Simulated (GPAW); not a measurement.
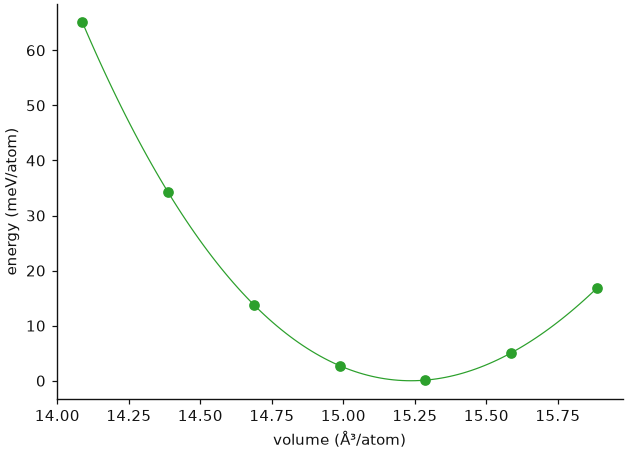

The figure shows the energy against volume for WO₃, space group P6/mmm (No. 191).

The given structure:
```cif
data_structure
_symmetry_space_group_name_H-M 'P 1'
_symmetry_Int_Tables_number 1
_cell_length_a 7.2980
_cell_length_b 7.2980
_cell_length_c 3.8990
_cell_angle_alpha 90.000
_cell_angle_beta 90.000
_cell_angle_gamma 120.000
_cell_volume 179.84
loop_
_atom_site_label
_atom_site_type_symbol
_atom_site_fract_x
_atom_site_fract_y
_atom_site_fract_z
_atom_site_occupancy
W1 W 0.00000 0.50000 0.00000 1
W2 W 0.50000 0.50000 0.00000 1
W3 W 0.50000 0.00000 0.00000 1
O1 O 0.42400 0.21200 0.00000 1
O2 O 0.21200 0.78800 0.00000 1
O3 O 0.78800 0.57600 0.00000 1
O4 O 0.57600 0.78800 0.00000 1
O5 O 0.78800 0.21200 0.00000 1
O6 O 0.21200 0.42400 0.00000 1
O7 O 0.00000 0.50000 0.50000 1
O8 O 0.50000 0.50000 0.50000 1
O9 O 0.50000 0.00000 0.50000 1
```

Method: PAW DFT in plane waves, on a grid or in atomic orbitals, no spin polarisation; energies at scaled volumes of the given cell, shape and fractions fixed, counted from the fit's minimum, third-order Birch-Murnaghan fit (GPAW 26.7.0). Level: PBE.

k mesh 4×4×7; occupations Fermi–Dirac; smearing width 0.05 eV; potentials GPAW PAW data sets (gpaw data 1.2.1); wave cutoff 800 eV; program settings basis pw.

From this curve and the settings, what does the calculation give for the pressure at the same points?

The pressure falls from 19.36 GPa at volume 14.09 Å³/atom to −8.09 GPa at 15.89 Å³/atom, and changes sign near 15.23 Å³/atom.

```json
{"volume (Å³/atom)": "14.09", "pressure (GPa)": "19.36"}
{"volume (Å³/atom)": "14.39", "pressure (GPa)": "13.47"}
{"volume (Å³/atom)": "14.69", "pressure (GPa)": "8.19"}
{"volume (Å³/atom)": "14.99", "pressure (GPa)": "3.44"}
{"volume (Å³/atom)": "15.29", "pressure (GPa)": "-0.82"}
{"volume (Å³/atom)": "15.59", "pressure (GPa)": "-4.65"}
{"volume (Å³/atom)": "15.89", "pressure (GPa)": "-8.09"}
```

Limits of the calculation: the atomic fractions, and in a volume scan the shape, are frozen while scaling, which makes layered, chain and framework solids too stiff.

The PBE equation of state behind this (12 atoms in its input) needed 8 min of wall time on 4 MPI ranks of Arm Neoverse V2. The host was shared with other jobs.
